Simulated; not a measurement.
**Geometry relaxation, with input and output: PtTe₂ (part 1 of 3)**

PtTe₂ (slab, 6 atoms in the cell), computed with DFT PBE+D3(BJ), scalar-relativistic, plane waves, PAW, PAW set soft_1, no spin polarisation.

The structure derives from an entry of the Crystallography Open Database. The input holds or restrains some coordinates. Forces given for the steps count only the free coordinates.

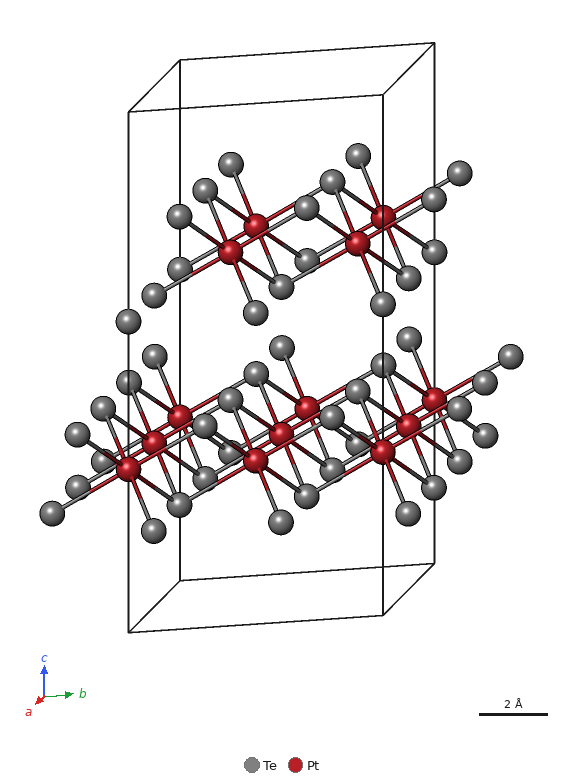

Figure 1. The structure as given in the input (ball-and-stick view of the 2 × 2 repeat of the cell, with the vacuum cut short, seen slightly off an axis; bonded neighbours outside the cell are drawn too). An atom can appear more than once, as a periodic image. Near neighbours in the periodic cell (some may lie outside the picture): Te has 3 Pt at 2.68 to 2.70 Å; Pt has 6 Te at 2.68 to 2.70 Å.

## Input file
```yaml
crystal:
  lattice:
    - [3.9734936749, 0.0, 0.0]
    - [-1.9867468374, 3.4411464642, 0.0]
    - [0.0, 0.0, 23.1334658324]
  atoms:
    - { symbol: Te, position: [0.6666666667, 0.3333333333, 0.1945233815] }
    - { symbol: Pt, position: [0.0, 0.0, 0.2560259866] }
    - { symbol: Te, position: [0.3333333333, 0.6666666667, 0.3161912756] }
    - { symbol: Te, position: [1.0, 1.0, 0.4484003368] }
    - { symbol: Pt, position: [0.3333333333, 0.6666666667, 0.5085664116] }
    - { symbol: Te, position: [0.6666666667, 1.3333333333, 0.5700650087] }
basis:
  ecutwfc: 420
kpoints:
  mp_grid: { grid: [9, 9, 1] }
hamiltonian:
  xc: pbe
  pseudopotentials: { kind: paw, paw: { folder: soft_1 } }
  dispersion: d3bj
scf:
  occupations: { method: gaussian, width: 0.05 }
output:
  forces: true
  eigenvalues: true
  write_density: true
  write_potential: true
  elf: true
  volumetric_format: npy
relax:
  adjacent_minimum: "off"
  f_tol: 0.003
  max_steps: 20
  constraints: [{ site: 0 }, { sites: [1, 2, 3, 4, 5], fix: xy }]
efield:
  axis: 3
  dipole_correction: true
  ramp_width: 0.04
```

Machine: 1 thread of AMD EPYC (Zen 5), 32 GiB of memory available, shared host.

Run as:
```bash
dft run input.yaml --threads 1 --pin off --max-ram 3072MiB --backend cpu --events-out ev --progress --plain --runs-dir out
```

## What the program printed
```
Engine: dft, x86_64-unknown-linux-gnu
Pseudopotentials: kind: paw
Pseudopotential: Te, paw, valence charge 16, recommended cutoff 420 eV (normal), [file]
Pseudopotential: Pt, paw, valence charge 18, recommended cutoff 420 eV (normal), [file]
Functional definition: PBE
  parameter kappa = 0.804
  parameter beta = 0.06672455060314922
  exchange = pbe_x(kappa = kappa, mu = beta*pi^2/3)
  correlation = pbe_c(beta = beta)
Crystal: 6 atoms, lattice volume = 316.313 Å³
Basis set: ecut = 420 eV, 6269 PW (Γ), exchange–correlation on 54×54×320 points (8 copies of the dense FFT grid, shifted against one another)
Bands: 60, of which v1, the nominal top of the filled ones, is band 50 counted from 1 (49 counted from 0)
Symmetry: 6 space group operations
k-points: 12 of 81 (time reversal used)
Non-local potential: Te, projectors of the file, l = 0: 2, l = 1: 2, l = 2: 2, l = 3: 1
Non-local potential: Pt, projectors of the file, l = 0: 3, l = 1: 2, l = 2: 2, l = 3: 1
PAW form: soft (Blöchl's): semilocal exchange-correlation on the pseudo side does not see the compensation charge
PAW one-centre angular grid: Te, 590 points (default); XC on 64 Gauss nodes
PAW one-centre angular grid: Pt, 590 points (default); XC on 64 Gauss nodes
Initial density: superposition of atomic densities (neutral atoms: chi_scale 0, normalization atom)
Initial wavefunctions: pseudopotential atomic-orbital guess
Functional: x = pbe(κ = 0.804, μ = 0.2195149727645171), c = pbe(β = 0.06672455060314922)
SCF iter   1: F=—  HF=-52975.134721 eV  |F-HF|=—  |Δ(HF+E_count)|=         —  Δρ=3.97e-2  dr2=4.63e0  ethr=3.10e-3  p=-0.000 e·Å  D=-1.57e-6 V/Å  ΔV_dip=0.00 eV  dr2_dipole=1.31e-8  V_vac-E_F(+/−)=4.44/4.44 eV  ⟨swp⟩=11.4  Hψ=3342  notcnv=0  defer=5
efield: sawtooth ramp at fractional position 0.8623 (placed from the atoms, in the widest stretch of the axis that holds none; the zero of the levels goes with the place), width 0.0400; the density the first Hamiltonian is built on has a dipole p = -0.000 e·Å; the dipole correction subtracts the counter field D = -1.57e-6 V/Å, which shifts the + side's vacuum level by +0.00 eV against the − side's; the planar-averaged density in the ramp window peaks in size at 2.1e-6 e/Å³
preconditioner: auto → LDOS  [insulator: Δε(μ)=0.146 eV  Ē_g=8.464 eV  σ=0.050 eV  W_gap=0.96  n_scr=70 (ndim 8)  ℏωp=13.8 eV  f_vac=0.481  D(μ)=0.39/eV (n_scr^D=2)  ε∞_Penn≈3.7  β→1.0]
SCF iter   2: F=—  HF=-52976.297790 eV  |F-HF|=—  |Δ(HF+E_count)|=    1.16e0  Δρ=4.45e-2  dr2=9.65e0  ethr=3.10e-3  p=0.000 e·Å  D=7.27e-5 V/Å  ΔV_dip=-0.00 eV  dr2_dipole=2.04e-6  V_vac-E_F(+/−)=4.62/4.63 eV  ⟨swp⟩=3.0  Hψ=1701  notcnv=0  defer=55
SCF iter   3: F=—  HF=-52974.317927 eV  |F-HF|=—  |Δ(HF+E_count)|=    1.98e0  Δρ=4.62e-3  dr2=1.35e-1  ethr=3.10e-3  p=0.000 e·Å  D=4.47e-5 V/Å  ΔV_dip=-0.00 eV  dr2_dipole=1.65e-7  V_vac-E_F(+/−)=4.44/4.44 eV  ⟨swp⟩=3.0  Hψ=1519  notcnv=0  defer=51
SCF iter   4: F=—  HF=-52974.297052 eV  |F-HF|=—  |Δ(HF+E_count)|=   2.09e-2  Δρ=1.57e-3  dr2=1.27e-2  ethr=1.35e-4  p=-0.000 e·Å  D=-1.23e-6 V/Å  ΔV_dip=0.00 eV  dr2_dipole=2.44e-8  V_vac-E_F(+/−)=4.28/4.28 eV  ⟨swp⟩=3.1  Hψ=1124  notcnv=0  defer=51
SCF iter   5: F=—  HF=-52974.293725 eV  |F-HF|=—  |Δ(HF+E_count)|=   3.33e-3  Δρ=4.08e-4  dr2=7.54e-4  ethr=1.27e-5  p=0.000 e·Å  D=3.21e-5 V/Å  ΔV_dip=-0.00 eV  dr2_dipole=5.96e-7  V_vac-E_F(+/−)=4.31/4.31 eV  ⟨swp⟩=2.3  Hψ=1245  notcnv=0  defer=51
SCF iter   6: F=—  HF=-52974.293852 eV  |F-HF|=—  |Δ(HF+E_count)|=   1.27e-4  Δρ=1.56e-4  dr2=2.43e-4  ethr=7.54e-7  p=-0.000 e·Å  D=-2.43e-6 V/Å  ΔV_dip=0.00 eV  dr2_dipole=1.36e-8  V_vac-E_F(+/−)=4.30/4.30 eV  ⟨swp⟩=2.5  Hψ=1197  notcnv=0  defer=51
SCF iter   7: F=—  HF=-52974.293908 eV  |F-HF|=—  |Δ(HF+E_count)|=   5.60e-5  Δρ=5.89e-5  dr2=3.09e-5  ethr=2.43e-7  p=0.000 e·Å  D=7.39e-6 V/Å  ΔV_dip=-0.00 eV  dr2_dipole=2.67e-8  V_vac-E_F(+/−)=4.30/4.30 eV  ⟨swp⟩=2.0  Hψ=896  notcnv=0  defer=51
SCF iter   8: F=—  HF=-52974.293960 eV  |F-HF|=—  |Δ(HF+E_count)|=   5.20e-5  Δρ=2.62e-5  dr2=8.17e-6  ethr=3.09e-8  p=-0.000 e·Å  D=-1.97e-6 V/Å  ΔV_dip=0.00 eV  dr2_dipole=1.13e-9  V_vac-E_F(+/−)=4.30/4.30 eV  ⟨swp⟩=2.0  Hψ=939  notcnv=0  defer=51
SCF iter   9: F=—  HF=-52974.293964 eV  |F-HF|=—  |Δ(HF+E_count)|=   3.56e-6  Δρ=8.44e-6  dr2=4.55e-7  ethr=8.17e-9  p=0.000 e·Å  D=8.26e-7 V/Å  ΔV_dip=-0.00 eV  dr2_dipole=1.16e-9  V_vac-E_F(+/−)=4.30/4.30 eV  ⟨swp⟩=2.0  Hψ=901  notcnv=0  defer=51
SCF iter  10: F=-52974.293964 eV  HF=-52974.293964 eV  |F-HF|=4.74e-8  |Δ(HF+E_count)|=   6.34e-8  Δρ=3.65e-6  dr2=1.40e-7  ethr=2.25e-10  p=-0.000 e·Å  D=-1.93e-6 V/Å  ΔV_dip=0.00 eV  dr2_dipole=8.36e-10  V_vac-E_F(+/−)=4.30/4.30 eV  ⟨swp⟩=21.5  Hψ=6334  notcnv=0
SCF 1 converged in 10 iterations: F = -52974.293964 eV  dr2 = 1.40e-7
  greatest PAW one-centre occupation: 1.000 electrons in one spin orbital (limit 2), on the Pt atom at site 4 (counted from 0), in its partial waves of l = 0
relax step   1: F+E_penalty+E_count = -52974.29396362 eV  Δ(F+E_penalty+E_count) = +0.000e0 eV  max|allowed force component| = 1.700e-1 eV/Å  Δτ_max = 0.0000 Å  (10 SCF iters, dr2 threshold 2.25e-7 eV, accepted)
Initial density: handed on by an earlier stage of this run
Initial wavefunctions: those handed on with the density
iter 1 solved again at ethr=9.37e-5 eV; its pass at ethr=3.10e-3 eV (dr2=9.37e-2 eV) is discarded
SCF iter   1: F=—  HF=-52974.277143 eV  |F-HF|=—  |Δ(HF+E_count)|=         —  Δρ=9.36e-3  dr2=9.35e-2  ethr=9.37e-5  p=0.000 e·Å  D=2.10e-6 V/Å  ΔV_dip=-0.00 eV  dr2_dipole=2.32e-3  V_vac-E_F(+/−)=4.45/4.45 eV  ⟨swp⟩=1.7  Hψ=2879  notcnv=0  defer=47
efield: sawtooth ramp at fractional position 0.8623 (handed on by an earlier solve), width 0.0400; the density the first Hamiltonian is built on has a dipole p = 0.000 e·Å; the dipole correction subtracts the counter field D = 2.10e-6 V/Å, which shifts the + side's vacuum level by -0.00 eV against the − side's; the planar-averaged density in the ramp window peaks in size at 8.8e-6 e/Å³
preconditioner: auto → LDOS  [insulator: Δε(μ)=0.052 eV  Ē_g=8.419 eV  σ=0.050 eV  W_gap=0.54  n_scr=70 (ndim 8)  ℏωp=13.8 eV  f_vac=0.493  D(μ)=4.70/eV (n_scr^D=12)  ε∞_Penn≈3.7  β→1.0]
SCF iter   2: F=—  HF=-52974.281687 eV  |F-HF|=—  |Δ(HF+E_count)|=   4.54e-3  Δρ=2.30e-3  dr2=4.62e-2  ethr=9.35e-5  p=-0.001 e·Å  D=-5.27e-4 V/Å  ΔV_dip=0.01 eV  dr2_dipole=5.79e-3  V_vac-E_F(+/−)=4.44/4.43 eV  ⟨swp⟩=2.5  Hψ=1280  notcnv=0  defer=47
SCF iter   3: F=—  HF=-52974.273083 eV  |F-HF|=—  |Δ(HF+E_count)|=   8.60e-3  Δρ=8.82e-4  dr2=6.76e-3  ethr=4.62e-5  p=-0.001 e·Å  D=-4.29e-4 V/Å  ΔV_dip=0.01 eV  dr2_dipole=6.21e-4  V_vac-E_F(+/−)=4.44/4.43 eV  ⟨swp⟩=2.1  Hψ=1307  notcnv=0  defer=47
SCF iter   4: F=—  HF=-52974.271900 eV  |F-HF|=—  |Δ(HF+E_count)|=   1.18e-3  Δρ=2.57e-4  dr2=1.56e-3  ethr=6.76e-6  p=-0.001 e·Å  D=-4.51e-4 V/Å  ΔV_dip=0.01 eV  dr2_dipole=7.99e-4  V_vac-E_F(+/−)=4.44/4.43 eV  ⟨swp⟩=2.0  Hψ=1215  notcnv=0  defer=47
SCF iter   5: F=—  HF=-52974.271944 eV  |F-HF|=—  |Δ(HF+E_count)|=   4.37e-5  Δρ=1.77e-4  dr2=7.19e-4  ethr=1.56e-6  p=-0.000 e·Å  D=-1.63e-4 V/Å  ΔV_dip=0.00 eV  dr2_dipole=2.82e-4  V_vac-E_F(+/−)=4.44/4.44 eV  ⟨swp⟩=2.0  Hψ=1137  notcnv=0  defer=50
SCF iter   6: F=—  HF=-52974.271878 eV  |F-HF|=—  |Δ(HF+E_count)|=   6.59e-5  Δρ=5.96e-5  dr2=9.97e-5  ethr=7.19e-7  p=0.000 e·Å  D=9.71e-6 V/Å  ΔV_dip=-0.00 eV  dr2_dipole=5.86e-5  V_vac-E_F(+/−)=4.44/4.44 eV  ⟨swp⟩=2.0  Hψ=1182  notcnv=0  defer=50
SCF iter   7: F=—  HF=-52974.271874 eV  |F-HF|=—  |Δ(HF+E_count)|=   4.48e-6  Δρ=2.61e-5  dr2=6.10e-6  ethr=9.97e-8  p=0.000 e·Å  D=2.33e-4 V/Å  ΔV_dip=-0.01 eV  dr2_dipole=2.09e-6  V_vac-E_F(+/−)=4.44/4.44 eV  ⟨swp⟩=1.5  Hψ=677  notcnv=0  defer=50
iter 8 did not close the SCF: its close was put off until two iterations running show no level that it waits for move by more than its bar (scf_convergence_deferred on its scf_iter line)
SCF iter   8: F=-52974.271876 eV  HF=-52974.271875 eV  |F-HF|=1.63e-7  |Δ(HF+E_count)|=   1.59e-6  Δρ=1.14e-5  dr2=8.55e-7  ethr=1.81e-9  p=0.001 e·Å  D=3.07e-4 V/Å  ΔV_dip=-0.01 eV  dr2_dipole=2.85e-7  V_vac-E_F(+/−)=4.44/4.44 eV  ⟨swp⟩=21.2  Hψ=6631  notcnv=0
iter 9 did not close the SCF: its close was put off until two iterations running show no level that it waits for move by more than its bar (scf_convergence_deferred on its scf_iter line)
SCF iter   9: F=-52974.271876 eV  HF=-52974.271876 eV  |F-HF|=3.42e-8  |Δ(HF+E_count)|=   8.89e-7  Δρ=2.87e-6  dr2=3.10e-8  ethr=8.55e-10  p=0.001 e·Å  D=3.58e-4 V/Å  ΔV_dip=-0.01 eV  dr2_dipole=3.71e-11  V_vac-E_F(+/−)=4.44/4.44 eV  ⟨swp⟩=12.2  Hψ=5491  notcnv=0
SCF iter  10: F=-52974.271876 eV  HF=-52974.271876 eV  |F-HF|=3.99e-9  |Δ(HF+E_count)|=   3.90e-8  Δρ=1.05e-6  dr2=4.77e-9  ethr=3.10e-11  p=0.001 e·Å  D=3.61e-4 V/Å  ΔV_dip=-0.01 eV  dr2_dipole=4.41e-10  V_vac-E_F(+/−)=4.44/4.44 eV  ⟨swp⟩=10.5  Hψ=5048  notcnv=0
SCF 2 converged in 10 iterations: F = -52974.271876 eV  dr2 = 4.77e-9
relax step   2: F+E_penalty+E_count = -52974.27187634 eV  Δ(F+E_penalty+E_count) = +2.209e-2 eV  max|allowed force component| = 5.242e-1 eV/Å  Δτ_max = 0.1931 Å  (10 SCF iters, dr2 threshold 1.81e-6 eV, rejected (line search))
```
